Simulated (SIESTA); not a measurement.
**A series of single points on BaTiO$_{3}$**

System: BaTiO$_{3}$ (5 atoms in the cell).
Method: Kohn-Sham DFT of a periodic cell, LDA, PseudoDojo 0.4 standard, converted to PSML, no spin polarisation (SIESTA 5.4.2).

The 7 runs differ only in the geometry, by an even scaling of the cell at fixed fractional positions. The structure derives from an entry of the Crystallography Open Database.

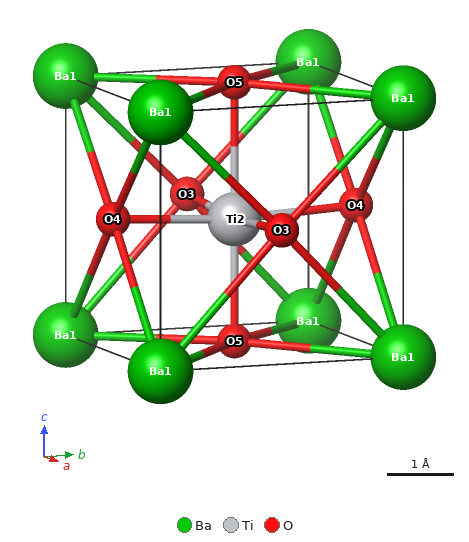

Figure 1. The structure of run 4 (ball-and-stick view of the cell of the calculation, seen slightly off an axis; atoms are numbered from 1 in the order of the input). An atom can appear more than once, as a periodic image.

**Input of run 4**
```
SystemName                      BaTiO3
SystemLabel                     BaTiO3
NumberOfSpecies                 3
NumberOfAtoms                   5
%block ChemicalSpeciesLabel
  1  56 Ba
  2  22 Ti
  3   8 O
%endblock ChemicalSpeciesLabel

LatticeConstant                 1.0 Ang
%block LatticeVectors
     3.9998000000     0.0000000000     0.0000000000
     0.0000000000     3.9998000000     0.0000000000
     0.0000000000     0.0000000000     4.0180000000
%endblock LatticeVectors
AtomicCoordinatesFormat         Fractional
%block AtomicCoordinatesAndAtomicSpecies
     0.0000000000     0.0000000000     0.0000000000  1  Ba
     0.5000000000     0.5000000000     0.4900000000  2  Ti
     0.0000000000     0.5000000000     0.5170000000  3  O
     0.5000000000     0.0000000000     0.5170000000  3  O
     0.5000000000     0.5000000000     0.0190000000  3  O
%endblock AtomicCoordinatesAndAtomicSpecies

%block kgrid.MonkhorstPack
    5   0   0  0.0
    0   5   0  0.0
    0   0   5  0.0
%endblock kgrid.MonkhorstPack
XC.Functional                   LDA
XC.Authors                      PW92
PAO.BasisSize                   DZP
PAO.EnergyShift                 0.003 Ry
Mesh.Cutoff                     800 Ry
OccupationFunction              FD
ElectronicTemperature           0.05 eV
MaxSCFIterations                120
SCF.MustConverge                false
SCF.Mixer.Method                Pulay
SCF.Mixer.Weight                0.25
SCF.Mixer.History               8
SCF.DM.Tolerance                5.0e-05
SCF.H.Tolerance                 1.0e-03 eV
WriteForces                     true
Charge.Mulliken                 end
%block PAO.Basis
  Ba 5
  n=5 0 2
    4.404 0.000
  n=6 0 2
    9.500 0.000
  n=5 1 2
    5.254 0.000
  n=6 1 1
    9.500
  n=5 2 1
    7.000
  Ti 5
  n=3 0 2
    3.157 0.000
  n=4 0 2
    8.686 0.000
  n=3 1 2
    3.575 0.000
  n=4 1 1
    8.686
  n=3 2 2
    6.229 0.000
%endblock PAO.Basis
```

Command:
```bash
siesta < BaTiO3.fdf > BaTiO3.out 2>&1
```

Run 3 differs from it as follows:
```diff
-     3.9998000000     0.0000000000     0.0000000000
-     0.0000000000     3.9998000000     0.0000000000
-     0.0000000000     0.0000000000     4.0180000000
+     3.9729548958     0.0000000000     0.0000000000
+     0.0000000000     3.9729548958     0.0000000000
+     0.0000000000     0.0000000000     3.9910327445
```

**Results, with one run withheld**

```csv
run,volume per atom (Å³),"free energy per atom, from the lowest run given (meV)",pressure (GPa),gap on the mesh (eV)
1,12.085,5.11,5.40,1.93
2,12.342,0.00,1.07,1.89
3,12.599,?,?,?
4,12.856,8.91,−6.33,1.80
5,13.113,21.60,−9.43,1.76
6,13.371,39.00,−12.16,1.72
7,13.628,60.50,−14.60,1.68
```

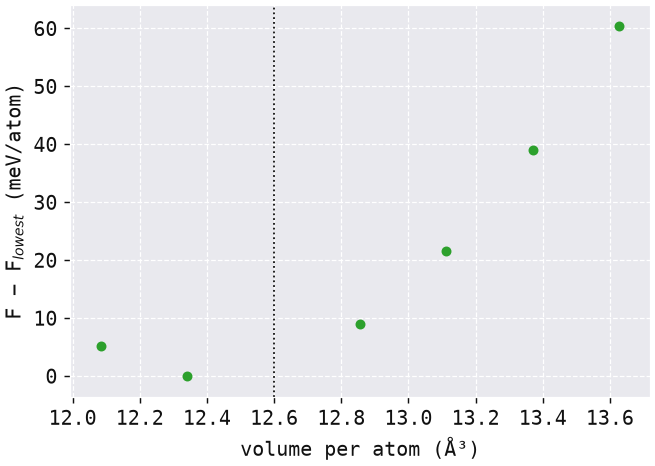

Figure 2. Free energy per atom of the runs given; the dotted line marks run 3.

Estimate the energy of run 3 from the others.

A cubic polynomial in V^(−2/3) (the Birch–Murnaghan form), fitted to the 6 runs given, misses them by at most 0.01 meV per atom. With x = V^(−2/3) − 0.18199 Å⁻², it reads F = 9.9096 − 4394.4 x + 4.7259e+05 x² + 8.606e+05 x³ (meV per atom). At run 3 it gives 1.51 meV per atom, and the run itself gives 1.49. The slope of the fit gives a pressure −dF/dV of −2.86 GPa there, and the run prints −2.85 GPa. The fit has its minimum at 12.408 Å³ per atom, where V d²F/dV² gives 194 GPa. Cell shape and fractional positions are held, so this is the stiffness under even scaling; the relaxed bulk modulus wasn't computed. The gap on the mesh goes, without turning, from 1.93 eV in run 1 to 1.68 eV in run 7; run 3 has 1.84 eV. These are gaps of this functional on this mesh, which can miss the band edges; they aren't the measured gap.

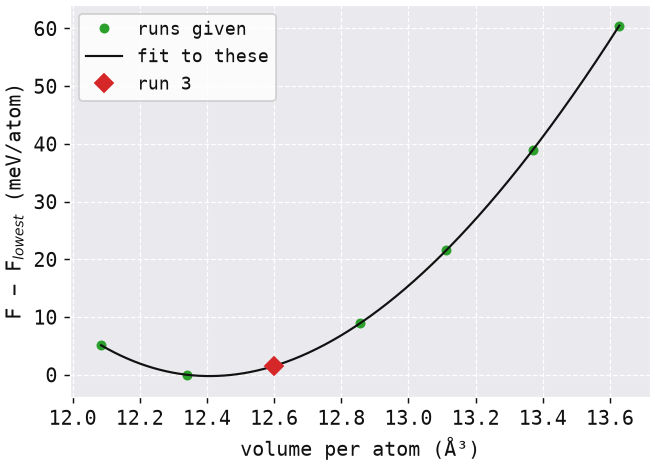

Figure 3. The fit and the withheld run.

**Some lines of the output (run 3)**
```
[...]
outcell: Cell volume (Ang**3)        :     62.9959
stepf: Fermi-Dirac step function
siesta: Etot    =     -3723.806977
siesta: FreeEng =     -3723.806977
        iscf     Eharris(eV)        E_KS(eV)     FreeEng(eV)     dDmax    Ef(eV) dHmax(eV)
siesta: E_KS(eV) =            -3737.7782
siesta: E_KS - E_eggbox =     -3737.7782
siesta: Etot    =     -3737.778230
siesta: FreeEng =     -3737.778230
siesta:         Fermi =      -8.529457
siesta: Cell volume =         62.995940 Ang**3
    Orbital volume contribution        =           4.455474 eV
```

Notes: Points of doubt noted for this run: mulliken charges of long orbitals. With a small basis of atomic orbitals these values can differ much from converged plane-wave results.

Run times: 7 timed runs behind this (LDA single point; inputs of 5 atoms) needed 4.3 to 5.4 min of wall time each (median 4.7 min), on one thread of Intel Xeon at 2.5 GHz (Skylake/Cascade Lake). The hosts were shared, so the times are rough.
